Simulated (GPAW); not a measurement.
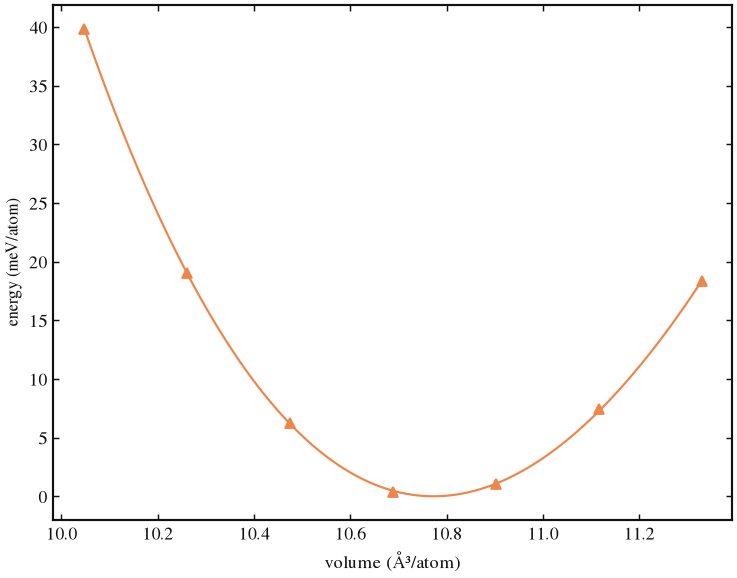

The figure shows the energy against volume.

Computed with GPAW 26.7.0: PAW DFT in plane waves, on a grid or in atomic orbitals, collinear spins; energies at scaled volumes of the given cell, shape and fractions fixed, counted from the fit's minimum, third-order Birch-Murnaghan fit. Level: r2SCAN, collinear spin.

Q: For which of these solids was it computed?
A. Co, P6_3/mmc (No. 194)
B. CrB₄, Immm (No. 71)
C. CoSi₂, Fm-3m (No. 225)

A: A, Co: energy from 0.37 meV/atom to 39.83 meV/atom, V0 10.77 Å³/atom, B0 226 GPa. The others give: CrB₄, energy from 0.21 meV/atom to 34.40 meV/atom, V0 7.372 Å³/atom, B0 296 GPa; CoSi₂, energy from 0.35 meV/atom to 37.47 meV/atom, V0 12.63 Å³/atom, B0 197 GPa.

For Co, limits of the calculation: coarse k mesh; the fit and the printed pressures may not fully agree, or the minimum may lie near the end of the range; the atomic fractions, and in a volume scan the shape, are frozen while scaling, which makes layered, chain and framework solids too stiff.

For CoSi₂, limits of the calculation: the fit and the printed pressures may not fully agree, or the minimum may lie near the end of the range.

For CrB₄, limits of the calculation: the fit and the printed pressures may not fully agree, or the minimum may lie near the end of the range; the atomic fractions, and in a volume scan the shape, are frozen while scaling, which makes layered, chain and framework solids too stiff.

Cost: 3 timed runs behind this (r2SCAN equation of state; inputs of 3 to 5 atoms) took 8.3 to 17 min of wall time each, on 1 to 4 threads or MPI ranks of Arm Neoverse V1 or Arm Neoverse V2. The hosts were shared with other jobs.
